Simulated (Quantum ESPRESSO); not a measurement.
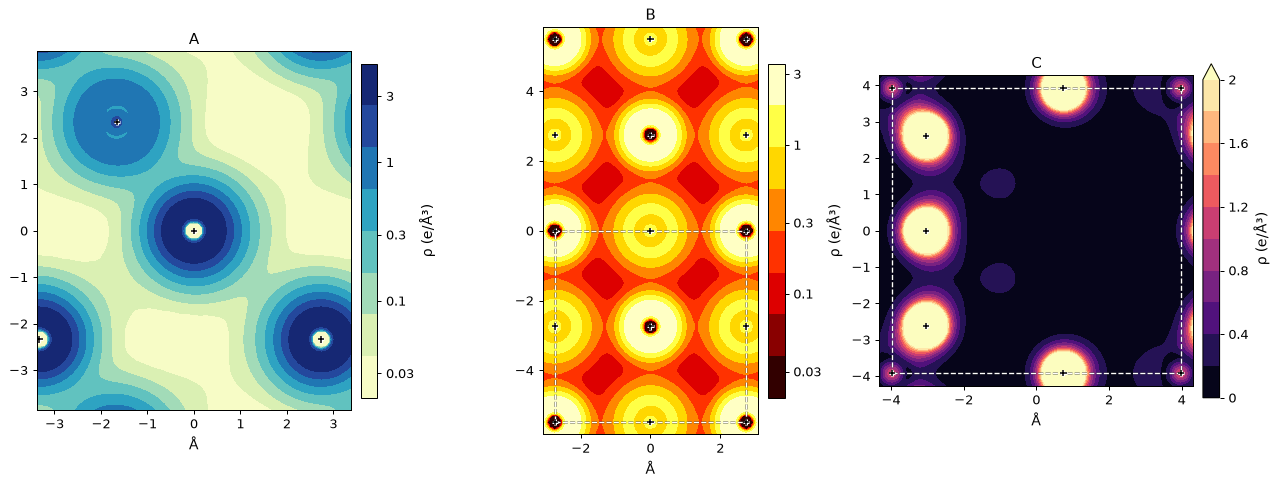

The valence pseudo-density of 3 systems, each on a plane through atoms (crosses mark nuclei in the plane).

Method: Quantum ESPRESSO 7.5, Kohn-Sham DFT of a periodic cell, PBE, SSSP 1.3 efficiency PBE.

System 1: Tl2S, the (110) plane of the conventional cell. Space group P-3m1; computed pressure about 3 GPa in this cell.

```
Tl S
1.0
     4.05000    0.00000    0.00000
    -2.02500    3.50740    0.00000
     0.00000    0.00000    6.06333
Tl S
2 1
Cartesian
  2.0250 1.1691 1.6626
  0.0000 2.3383 4.4008
  0.0000 0.0000 0.0000
```

System 2: SiO2, the (010) plane of the conventional cell. Space group R32; a structure from a database of computed crystals, not necessarily the ambient phase; not relaxed (largest force 0.5 eV/Å); computed pressure about 4 GPa in this cell.

```yaml
crystal:
  lattice:
    - [7.95114, 0.00000, 0.00000]
    - [-3.97557, 6.88589, 0.00000]
    - [0.00000, 0.00000, 7.84963]
  atoms:
    - { symbol: Si, position: [0.11766, 0.45100, 0.16667] }
    - { symbol: Si, position: [0.78433, 0.78433, 0.50000] }
    - { symbol: Si, position: [0.45100, 0.11766, 0.83333] }
    - { symbol: Si, position: [0.33333, 0.88234, 0.16667] }
    - { symbol: Si, position: [0.00000, 0.21567, 0.50000] }
    - { symbol: Si, position: [0.66667, 0.54900, 0.83333] }
    - { symbol: Si, position: [0.54900, 0.66667, 0.16667] }
    - { symbol: Si, position: [0.21567, 0.00000, 0.50000] }
    - { symbol: Si, position: [0.88234, 0.33333, 0.83333] }
    - { symbol: O, position: [0.33352, 0.00000, 0.00000] }
    - { symbol: O, position: [0.00019, 0.33333, 0.33333] }
    - { symbol: O, position: [0.66685, 0.66667, 0.66667] }
    - { symbol: O, position: [0.66648, 0.66648, 0.00000] }
    - { symbol: O, position: [0.33315, 0.99981, 0.33333] }
    - { symbol: O, position: [0.99981, 0.33315, 0.66667] }
    - { symbol: O, position: [0.00000, 0.33352, 0.00000] }
    - { symbol: O, position: [0.66667, 0.66685, 0.33333] }
    - { symbol: O, position: [0.33333, 0.00019, 0.66667] }
    - { symbol: O, position: [0.52385, 0.85718, 0.16667] }
    - { symbol: O, position: [0.19051, 0.19051, 0.50000] }
    - { symbol: O, position: [0.85718, 0.52385, 0.83333] }
    - { symbol: O, position: [0.33333, 0.47615, 0.16667] }
    - { symbol: O, position: [0.00000, 0.80949, 0.50000] }
    - { symbol: O, position: [0.66667, 0.14282, 0.83333] }
    - { symbol: O, position: [0.14282, 0.66667, 0.16667] }
    - { symbol: O, position: [0.80949, 0.00000, 0.50000] }
    - { symbol: O, position: [0.47615, 0.33333, 0.83333] }
```

System 3: YS, the (010) plane of the conventional cell. Space group Fm-3m; computed pressure about 2 GPa in this cell.

> Which map belongs to which system?

Panel A is system 1, Tl2S: the plane holds Tl and S. Tl–S (2.87 Å): ρ at the midpoint is about 0.25 e/Å³. Panel B is system 3, YS: the plane holds Y and S. Y–S (2.74 Å): ρ at the midpoint is about 0.26 e/Å³. Panel C is system 2, SiO2: the plane holds Si and O. Si–O (1.61 Å): ρ at the midpoint is about 1.2 e/Å³.

Run times: 3 timed runs behind this (PBE single point; inputs of 2 to 9 atoms) needed 26 s to 2.1 min of wall time each, on one thread of Arm Neoverse V1 or Arm Neoverse V2. The hosts were shared with other jobs, which can slow a run.
